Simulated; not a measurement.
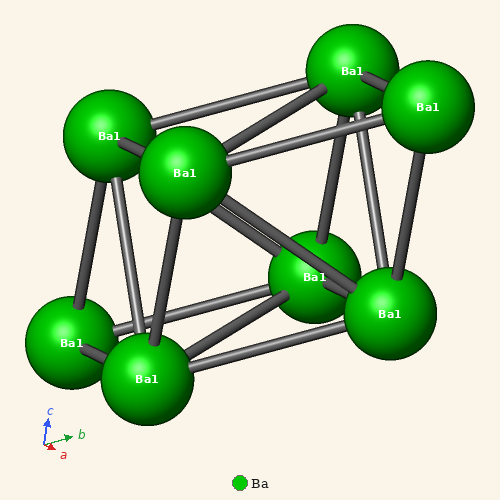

The system is Ba (Fm-3m, No. 225; 1 atom in the cell); the picture shows the reference structure. 
- The energy is mapped over two homogeneous strains (x, y and z along the cube axes).
- The first coordinate is: engineering shear strain xz; the second: engineering shear strain yz.
- Nothing is relaxed (symmetry fixes all fractional coordinates).
- The grid has 7 × 7 points; 10 points were computed and 39 follow by symmetry.
- Points are written as (first, second).
- Energies: meV/atom, counted from the lowest grid point.
- The calculation used DFT PBEsol, scalar-relativistic, plane waves, PAW. Settings: cutoff 420 eV, k-mesh 12×12×12, gaussian smearing 0.15 eV, no spin polarisation.

Its coordinates:

```yaml
crystal:
  lattice:
    - [0.00000, 3.08145, 3.08145]
    - [3.08145, 0.00000, 3.08145]
    - [3.08145, 3.08145, 0.00000]
  atoms:
    - { symbol: Ba, position: [0.00000, 0.00000, 0.00000] }
```

Range: engineering shear strain xz from −22.0 to 22.0 %; engineering shear strain yz from −22.0 to 22.0 %.

Q: What landscape does the calculation give?

A: The lowest grid point is at (0.0 %, 0.0 %). It is the only kind of minimum in the scanned range. The highest grid point, (−22.0 %, −22.0 %), lies 171 meV/atom above the lowest. Round the minimum the contours are nearly round: the two directions are equally stiff and uncoupled.

```tsv
second ↓, first →	−22.0	−14.7	−7.3	0.0	7.3	14.7	22.0
22.0	171	128	104	96	104	128	171
14.7	128	79	51	42	51	79	128
7.3	104	51	20	10	20	51	104
0.0	96	42	10	0	10	42	96
−7.3	104	51	20	10	20	51	104
−14.7	128	79	51	42	51	79	128
−22.0	171	128	104	96	104	128	171
```

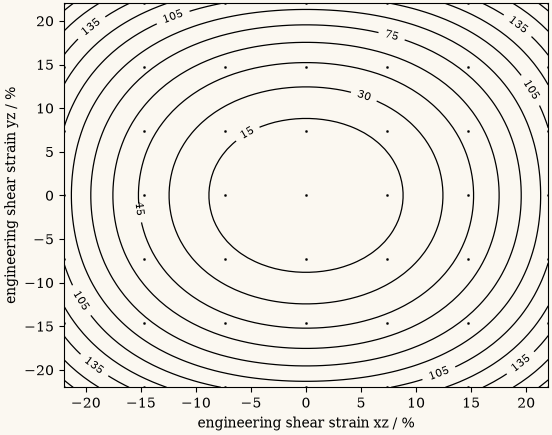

The picture shows contour lines labelled in meV/atom, dots at the grid points. Between grid points the surface is interpolated.

Time for the 10 points that were run: 4.9 min on 1 thread of Arm Neoverse N1, on a shared host.
